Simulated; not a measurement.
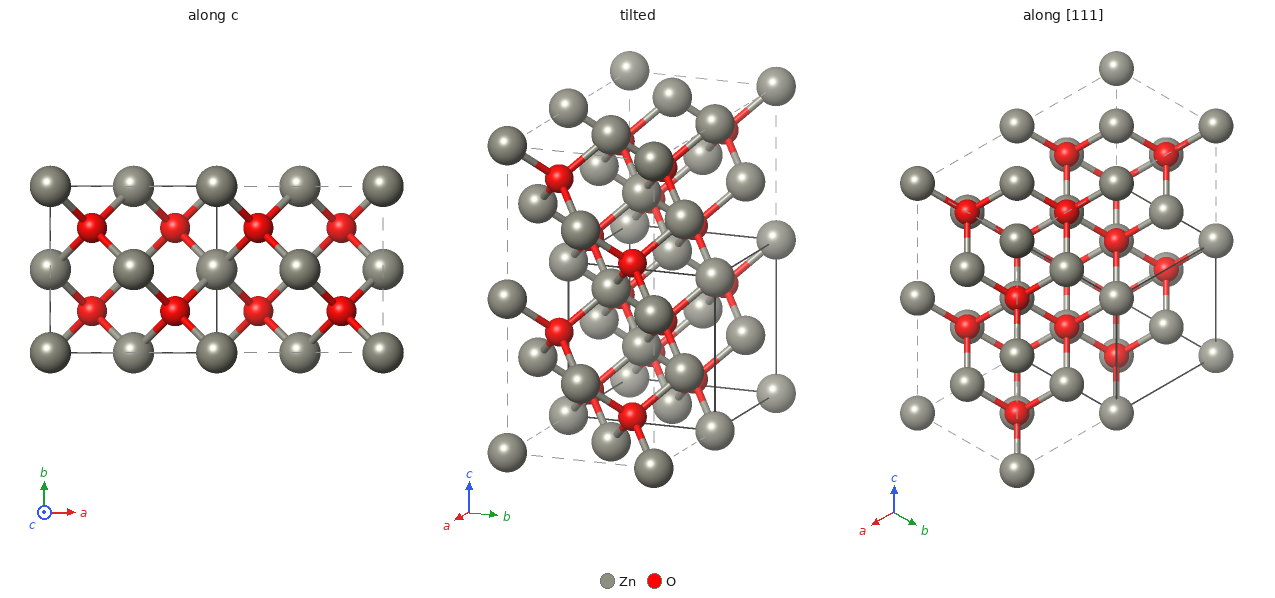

We look at a ball-and-stick model of the crystal along the c axis, slightly off an axis and along [111]. Shown are 2×1×2 repeats of the conventional unit cell, one of them outlined in solid lines.

What can be read from this drawing?

- This is ZnO.
- The lattice is face-centred cubic and the space group F-43m (No. 216).
- In terms of structure types, this is zinc blende (sphalerite type).
- Content of the cell: 4 Zn, 4 O (Z = 4).
- Each Zn has four O in a tetrahedral arrangement. O is surrounded by four Zn in a tetrahedral arrangement.
- The bonds build a three-dimensional framework.

It goes back to a structure listed in the Materials Project. It was relaxed with the program, DFT PBEsol, scalar-relativistic, plane waves, PAW under a constraint or pressure on the cell, so some stress remains.

At this level of theory the cell isn't at rest (compressed, at 30 GPa), so its distances can differ from those at equilibrium, the more so the softer the solid.

Run time: the run behind this (2 atoms in its input) took 24 s of wall time on one thread (processor not recorded). Launch command: `dft run input.yaml --threads 1 --pin off --max-ram 1331MiB --backend cpu --events-out ev --progress --plain --runs-dir out`. The program was a development build.
